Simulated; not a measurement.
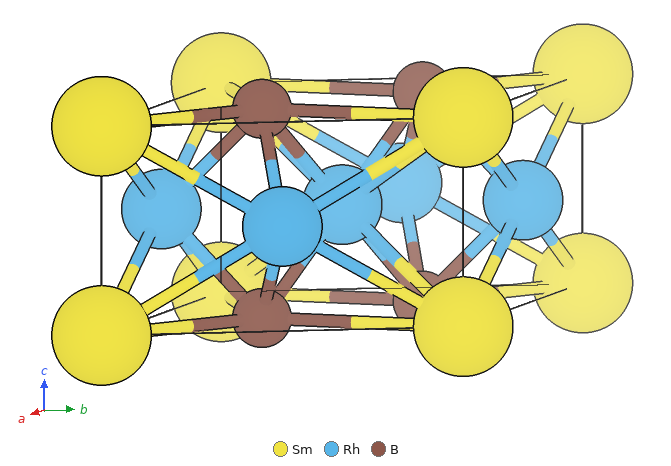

Ball-and-stick drawing of the structure, looking slightly off an axis. The frame is the conventional unit cell; atoms at its boundary are shown with their periodic copies.

Cell constants: a = 5.36 Å, b = 5.36 Å, c = 3.07 Å, α = 90.00°, β = 90.00°, γ = 120.00°.

The composition is SmB$_{2}$Rh$_{3}$.

**State the space group and its number.**

P6/mmm (No. 191), with Sm on 1a, Rh on 3g and B on 2c.

**Identify the structure type.**

CeCo₃B₂ type.

**What kind of network do the bonds form?**

The bonds build a three-dimensional framework.

Where the cell comes from: a structure as deposited in the Crystallography Open Database, scaled to 96.1 % of the listed volume. No relaxation was applied. It was the input of a calculation with the program.

Timing: the run behind this (6 atoms in its input) took 2.2 min (wall time) on one thread (processor not recorded). The program was a development build.
